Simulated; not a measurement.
Zn₂₄O₂₃: several calculations on one system

Part 1: Relaxation

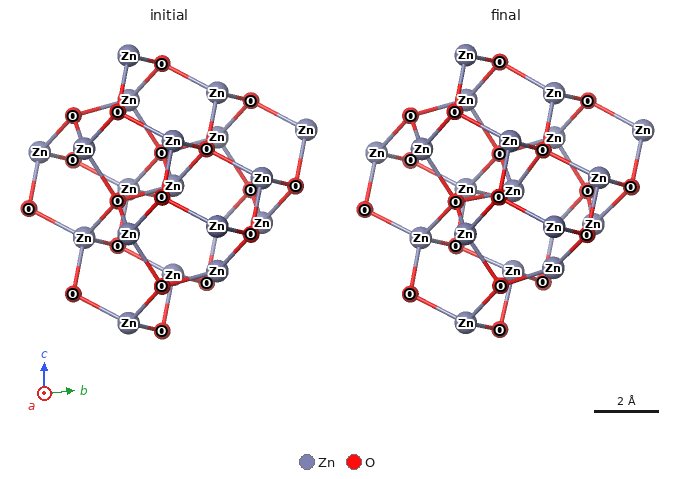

The structure of a defect cell of composition Zn$_{24}$O$_{23}$ before (left) and after (right) a relaxation, at one scale.

The picture is a ball-and-stick view of the atoms within 5.0 Å of the atom that moves most (axes of the cell of the calculation (origin shifted)), seen along the a axis.

Case: O vacancy (site b), charge +0, atoms relaxed at the host's cell.

Method: DFT PBE, scalar-relativistic, plane waves, PAW. (plane-wave cutoff 420 eV; k-point mesh 2 × 2 × 2; occupations gaussian; smearing width 0.01 eV; mesh shifted by (0.5, 0.5, 0.5); no spin polarisation; atoms relaxed in a fixed cell; force threshold 0.025 eV/Å; at most 45 steps)

### What changed between the two?

Over 4 accepted moves (5 points after the start) the energy falls by 0.253 eV per cell of the calculation. Largest force component: 0.51 eV/Å at the start, 0.0033 eV/Å at the end. 1 step only repeated the SCF at the same geometry. The largest moves, 0.19 Å, are those of Zn atoms. By element the largest moves are Zn 0.19 Å, O 0.05 Å. The cell stays as it was. Near-neighbour distances that change, for instance: O–Zn 1.999 → 2.026 Å. Bond angles that change, for instance: Zn–O–Zn 110.3° → 116.2°, Zn–O–Zn 108.7° → 114.4°, O–Zn–O 108.7° → 103.1°.

Limits of the set-up: the periodic images lie only 8.4 Å apart, so the values are limited by the cell's size.

Part 2: Relaxation

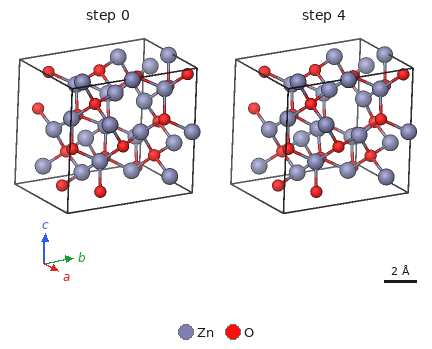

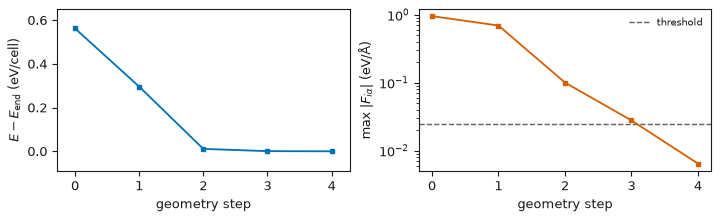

First and last geometry of a relaxation of a defect cell of composition Zn$_{24}$O$_{23}$ (cell charge +1), with the history of the run. Style: ball-and-stick. Shown: the cell of the calculation (origin shifted), slightly off an axis.

Case: O vacancy (site b), charge +1, atoms relaxed at the host's cell.

All numbers below come from DFT PBE, scalar-relativistic, plane waves, PAW. Set-up: plane-wave cutoff 420 eV; k-point mesh 2 × 2 × 2; occupations gaussian; smearing width 0.01 eV; mesh shifted by (0.5, 0.5, 0.5); collinear spin; atoms relaxed in a fixed cell; force threshold 0.025 eV/Å; at most 45 steps.

Question: Read the history and describe the run.

Answer: It converged. The atom that moves furthest is a Zn atom (0.35 Å along [−1 −1 −1]). Largest moves by element: Zn 0.35 Å, O 0.05 Å. The cell doesn't change. Near-neighbour distances that change, for instance: O–Zn 2.026 → 1.953 Å, O–Zn 2.018 → 1.992 Å, O–Zn 2.019 → 2.032 Å, O–Zn 2.008 → 2.016 Å. Among the angles between lasting bonds that change: Zn–O–Zn 114.4° → 104.0°, Zn–O–Zn 116.2° → 106.5°, O–Zn–O 104.9° → 114.0°. After 4 geometry steps the energy has fallen by 0.562 eV per cell of the calculation. The largest force component goes from 0.96 to 0.0064 eV/Å.

Limits of the set-up: the periodic images lie only 8.4 Å apart, so the values are limited by the cell's size; the cell is charged, on a uniform background, and energies carry no finite-size correction.

Part 3: Defect

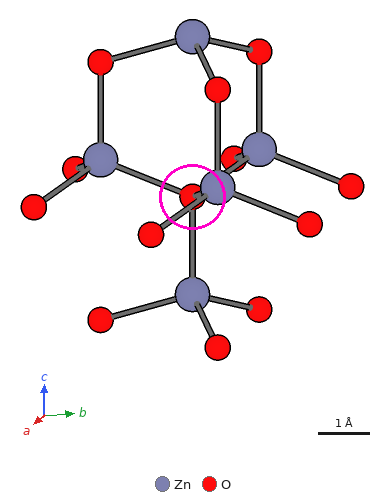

Perfect ZnO. Style: ball-and-stick. Shown: the atoms within 3.3 Å of one point, slightly off an axis.

The calculation used DFT PBE, scalar-relativistic, plane waves, PAW. Settings: plane-wave cutoff 420 eV; k-point mesh 2 × 2 × 2; occupations gaussian; smearing width 0.01 eV; mesh shifted by (0.5, 0.5, 0.5); collinear spin. The cell is small and the k-mesh coarse, so the numbers are rough. A uniform background neutralises the charged cell. The axes drawn are those of the host's conventional cell.

An oxygen atom is taken out (a vacancy) at the ringed place, in charge state +1. The supercell has 48 sites, and the atoms are relaxed at the host's cell.

Q: How do the neighbours respond?

A: Around the empty O site the host had 4 Zn at 2.00 to 2.01 Å; after relaxation the nearest atoms are 4 Zn at 2.12 to 2.17 Å. Of the host's atoms, a zinc atom moves furthest from its site, by 0.17 Å. The cell's net moment is 1.00 μB.

The relaxed defect, seen from the same direction:

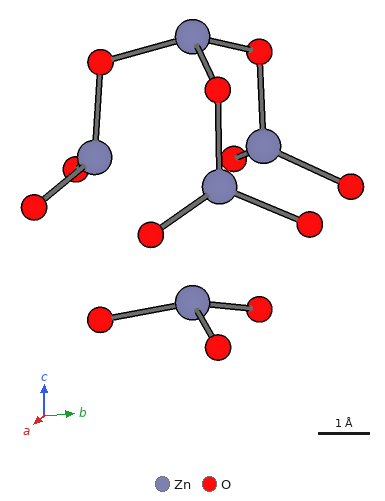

Wall time of the runs, where recorded: PBE single point (48 atoms), 22 s on 4 threads of Arm Neoverse V1; PBE relaxation (2 runs, 47 atoms), 1.8 to 3.5 min each on 4 threads of Arm Neoverse V2. Launch command: `dft run input.yaml --threads 4 --pin off --max-ram 6144MiB --backend cpu --events-out ev --progress --plain --runs-dir out`. The times give a sense of scale, and aren't a controlled comparison. The machines were shared, so the times are rough. The program was a development build.
